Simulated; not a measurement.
HgTe: several calculations on one system

### Relaxation

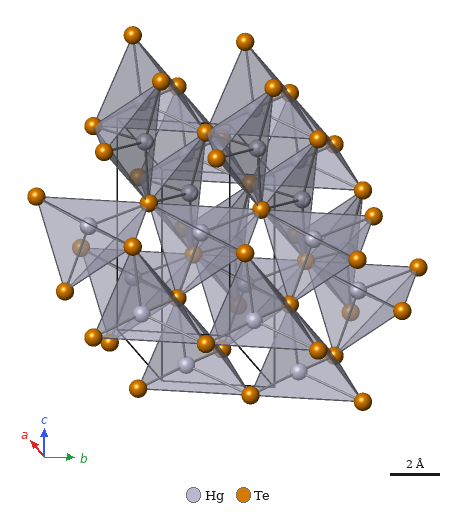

Starting structure of solid HgTe (set up in P3_121). A polyhedral model of the cell of the calculation, repeated 2 × 2 × 1 with one cell outlined, seen from a free direction.

Case: biaxial strain in the a-b plane of +3.0 %; c and atoms relaxed.

The calculation used DFT PBEsol, scalar-relativistic, plane waves, PAW.

Input file:
```yaml
crystal:
  lattice:
    - [4.6483001232, 0.0, 0.0]
    - [-2.3241500616, 4.0255459911, 0.0]
    - [0.0, 0.0, 9.97350415]
  atoms:
    - { symbol: Hg, position: [0.3566827947, 0.3566827947, 0.0] }
    - { symbol: Hg, position: [0.0, 0.6433172053, 0.6666666667] }
    - { symbol: Hg, position: [0.6433172053, 0.0, 0.3333333333] }
    - { symbol: Te, position: [0.4650760712, 0.4650760712, 0.5] }
    - { symbol: Te, position: [0.0, 0.5349239288, 0.1666666667] }
    - { symbol: Te, position: [0.5349239288, 0.0, 0.8333333333] }
basis:
  ecutwfc: 420
kpoints:
  mp_grid: { grid: [12, 12, 4] }
hamiltonian:
  xc: pbesol
scf:
  occupations: { method: gaussian, width: 0.02 }
output:
  forces: true
  stress: true
  eigenvalues: true
relax:
  adjacent_minimum: "off"
  f_tol: 0.008
  max_steps: 40
  cell: { stress_tol: 0.015, fix: [a, b, gamma] }
```

Run as
```bash
dft run input.yaml --threads 1 --pin off --max-ram 2560MiB --backend cpu --events-out ev --progress --plain --runs-dir out
```

**Where does the relaxation end?**

After 2 accepted moves (3 points after the start) the energy has fallen by 1.1 meV per atom. Largest force component: 0.11 eV/Å at the start, 0.0042 eV/Å at the end. The pressure goes from −1.35 to −0.72 GPa. At 1 point the geometry stayed and the basis and grid were re-selected for the new cell (energy shift of 0.1 meV per atom at most each time). The largest moves relative to the cell, 0.015 Å, are those of Te4, Te5 and Te6. Te5 goes along −b. Largest moves by element: Te 0.015 Å, Hg 0.003 Å. The drawn cell changes as follows: a = b unchanged at 4.648 Å, c 9.974 → 9.884 Å (−0.9 %); the volume changes by −0.9 %. Some distances before and after: Hg1–Te5 2.752 → 2.733 Å. The space group stays P3_121 (No. 152).

Step by step:

```
step  E − E(0), meV/atom  largest force component, eV/Å  pressure, GPa  volume, Å³/atom                      note
   0                0.00                         0.1137          -1.35           31.104                          
   1               -0.82                         0.0827          -0.39           30.754                          
   2               -1.19                         0.0043          -0.72           30.825                          
   3               -1.13                         0.0042          -0.72           30.825  same geometry, new basis
```

The end point in the same view:

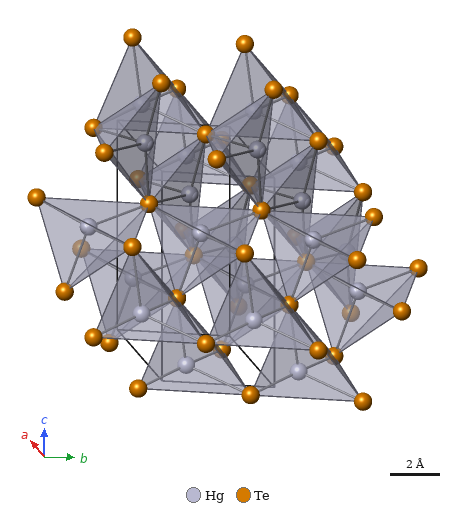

### Relaxation

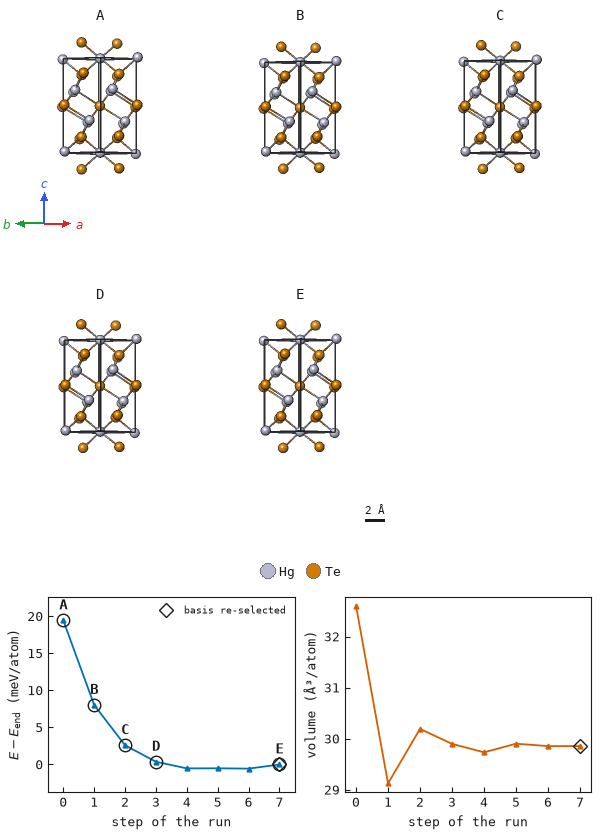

Frames of a relaxation of a crystal of HgTe (set up in P3_121), marked on the history of the run. A ball-and-stick model of the cell of the calculation, seen from a free direction.

Method: DFT PBEsol, scalar-relativistic, plane waves, PAW.

The input:
```yaml
crystal:
  lattice:
    - [4.6554375016, 0.0, 0.0]
    - [-2.3277187508, 4.0317271421, 0.0]
    - [0.0, 0.0, 10.42318864]
  atoms:
    - { symbol: Hg, position: [0.31614153, 0.31614153, 0.0] }
    - { symbol: Hg, position: [0.0, 0.68385847, 0.66666667] }
    - { symbol: Hg, position: [0.68385847, 0.0, 0.33333333] }
    - { symbol: Te, position: [0.48557095, 0.48557095, 0.5] }
    - { symbol: Te, position: [0.0, 0.51442905, 0.16666667] }
    - { symbol: Te, position: [0.51442905, 0.0, 0.83333333] }
basis:
  ecutwfc: 420
kpoints:
  mp_grid: { grid: [6, 6, 4] }
hamiltonian:
  xc: pbesol
scf:
  occupations: { method: gaussian, width: 0.02 }
output:
  forces: true
  stress: true
  eigenvalues: true
  write_density: true
  write_potential: true
  elf: true
  volumetric_format: npy
relax:
  adjacent_minimum: "off"
  f_tol: 0.005
  max_steps: 80
  cell: { stress_tol: 0.05 }
```

Command:
```bash
dft run input.yaml --threads 1 --pin off --max-ram 2560MiB --backend cpu --events-out ev --progress --plain --runs-dir out
```

**What happens along the run?**

The energy falls by 19.4 meV per atom in 6 accepted moves (7 points after the start). Largest force component: 0.032 eV/Å at the start, 0.00051 eV/Å at the end. The pressure goes from −1.70 to 0.00 GPa. At 1 point the geometry stayed and the basis and grid were re-selected for the new cell (energy shift of 0.6 meV per atom at most each time). The largest moves relative to the cell, 0.18 Å, are those of Hg1, Hg2 and Hg3. Hg2 goes along −b. By element the largest moves are Hg 0.18 Å, Te 0.12 Å. The volume changes by −8.4 %, with a = b 4.655 → 4.513 Å (−3.1 %), c 10.423 → 10.156 Å (−2.6 %). Among the contacts that change: Hg1–Te5 3.327 → 3.096 Å, Hg1–Te5 (another image) 2.719 → 2.736 Å. Among the angles between lasting bonds that change: Te5–Hg1–Te6 168.4° → 163.9°. The space group stays P3_121 (No. 152). Energy changes below include the shifts from bases selected anew. From step 0 to 1: Te atoms move most (0.12 Å), volume −10.7 %, energy −11.4 meV per atom. From step 1 to 2: Hg atoms move most (0.03 Å), volume +3.7 %, energy −5.4 meV per atom. From step 2 to 3: Hg atoms move most (0.06 Å), volume −1.0 %, energy −2.2 meV per atom. From step 3 to 7: Hg atoms move most (0.06 Å), volume −0.1 %, energy −0.4 meV per atom.

| step | E − E(0), meV/atom | largest force component, eV/Å | pressure, GPa | volume, Å³/atom | note |
| --- | --- | --- | --- | --- | --- |
| 0 | 0.00 | 0.0316 | -1.70 | 32.606 |  |
| 1 | -11.41 | 0.1475 | 1.56 | 29.125 |  |
| 2 | -16.84 | 0.0876 | -0.04 | 30.193 |  |
| 3 | -19.06 | 0.0488 | 0.19 | 29.900 |  |
| 4 | -19.96 | 0.0126 | 0.08 | 29.734 |  |
| 5 | -19.95 | 0.0183 | 0.00 | 29.903 |  |
| 6 | -19.99 | 0.0005 | 0.00 | 29.856 |  |
| 7 | -19.43 | 0.0005 | 0.00 | 29.856 | same geometry, new basis |

### A change

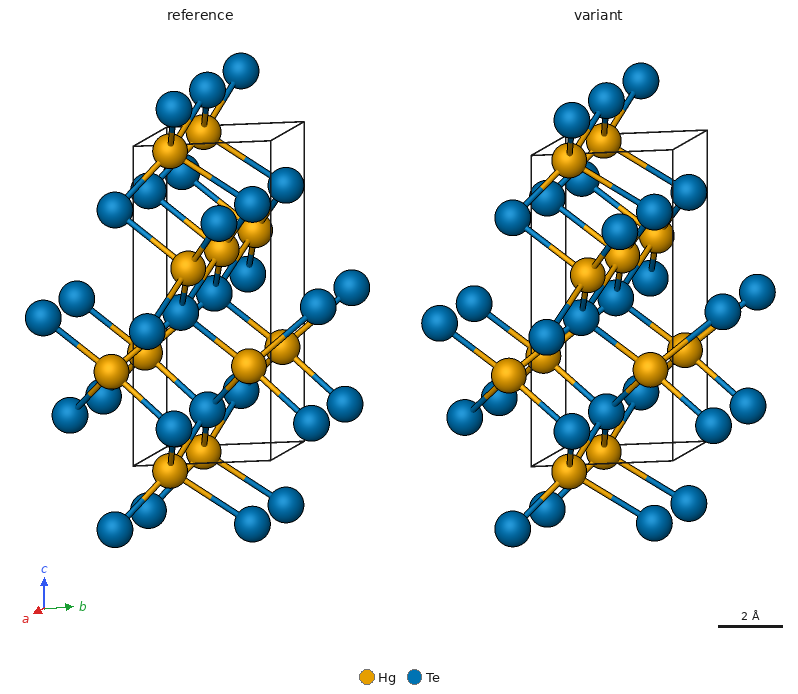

Left: crystalline HgTe (set up in P3_121). Right: the same structure after one change, at the same scale. The picture is a ball-and-stick view of the cell of the calculation, repeated 2 × 1 × 1 with one cell outlined, seen slightly off an axis.

These are results of DFT PBEsol, scalar-relativistic, plane waves, PAW, not measurements. Set-up: plane-wave cutoff 420 eV; k-point mesh 12 × 12 × 4; occupations gaussian; smearing width 0.02 eV; no spin polarisation.

What distinguishes the right structure from the left one?

Answer. Biaxial strain in the a–b plane, +3.0 %, is applied. The c axis and the atoms are relaxed.

What does the change do?

Answer. Energy change: +6.3 meV per atom. The pressure goes from 0.0 to −0.7 GPa. The principal stresses (compression positive) are 0.0 GPa along c and −1.1 GPa across it. The volume changes by +3.2 %, with a = b 4.513 → 4.648 Å (+3.0 %), c 10.156 → 9.884 Å (−2.7 %). The largest moves relative to the cell, 0.044 Å, are those of Te atoms. Largest moves by element: Te 0.044 Å, Hg 0.001 Å. Among the bonded contacts that change: Hg–Te 3.096 → 3.146 Å. The space group stays P3_121 (No. 152).

Wall times with 6 atoms in the input, where recorded: PBEsol single point, 64 s on one thread of Arm Neoverse V2; PBEsol cell relaxation (2 runs), 97 s to 2.4 min each on one thread of Intel Xeon 6975P-C (Granite Rapids). This isn't a like-for-like benchmark. The hosts were shared with other jobs. The program was a development build.
